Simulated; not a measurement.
System: substitution (removed W, added Fe) in WSe₂.

Starting cell:
```xyz
6
Lattice="3.2790 0.0000 0.0000 -1.6395 2.8397 0.0000 0.0000 0.0000 12.7928" Properties=species:S:1:pos:R:3 pbc="T T T"
W     1.6395    0.9466    3.1982
W     0.0000    1.8931    9.5946
Se    0.0000    1.8931    4.8830
Se    1.6395    0.9466   11.2781
Se    0.0000    1.8931    1.5147
Se    1.6395    0.9466    7.9098
```

Computed with an electronic-structure code: charge states of a point defect in a periodic supercell, each relaxed, energies over the elements' standard states with the Fermi level at the host's valence band top, point-charge and potential alignment terms added, no band filling term, levels over that top; plane waves with PAW datasets; energies extrapolated to zero smearing. Level: PBE with D3(BJ), allowed.

```
                   setting                                                      value
   host atoms in supercell                                                         42
               wave cutoff                                                     420 eV
                    k mesh                                                      2×2×2
               occupations                                                   Gaussian
            smearing width                                                    0.01 eV
                   k shift                                     (0, 0, 0) (mesh steps)
        start displacement                                                        0 Å
               defect kind                                               substitution
           removed element                                                          W
             added element                                                         Fe
              defect place  (0.6667, 0.3333, 0.25) (fraction of the host cell vector)
                  host gap                                                   0.872 eV
static dielectric xx yy zz                                       (15.76, 15.76, 8.22)
```

What does the calculation give for the formation energy of each charge state against the Fermi level?

The stable charge changes at 0.31 eV (+1/0) and 0.85 eV (0/−1) above the valence band top. The lowest state is +1 at the valence band top, 0 at mid-gap and −1 at the conduction band bottom, 0.87 eV higher. With the Fermi level at mid-gap the formation energy is 2.2 eV against the elements' standard states.

```csv
charge,formation energy with the Fermi level at the valence band top (eV)
+1,1.92
0,2.23
-1,3.08
```

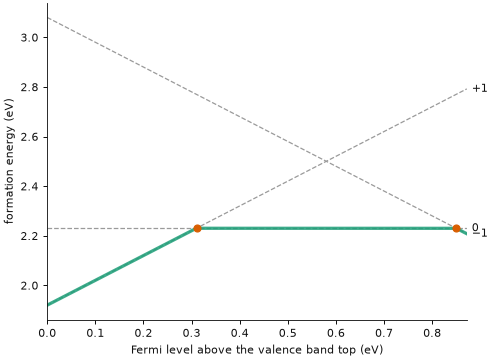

The thick line follows the lowest charge state; the axis spans the host's computed gap.

Keep in mind: a crossing between the sampled k points may be missed; another magnetic order may lie lower; charged cell in a neutralising background; coarse k mesh; narrow smearing for a metal; potential alignment in doubt; small supercell; symmetry that the supercell leaves at the site kept.

Wall time of the runs with 42 atoms in the input: PBE+D3(BJ) single point, 11 s; PBE+D3(BJ) relaxation (3 runs), 4.6 to 5.6 min each. They ran on 4 threads of Intel Xeon 6975P-C (Granite Rapids). Launch command: `dft run input.yaml --threads 4 --pin off --max-ram 10240MiB --backend cpu --events-out ev --progress --plain --runs-dir out`. The times give a sense of scale, and aren't a controlled comparison. The machines were shared with other jobs. The program was a development build.
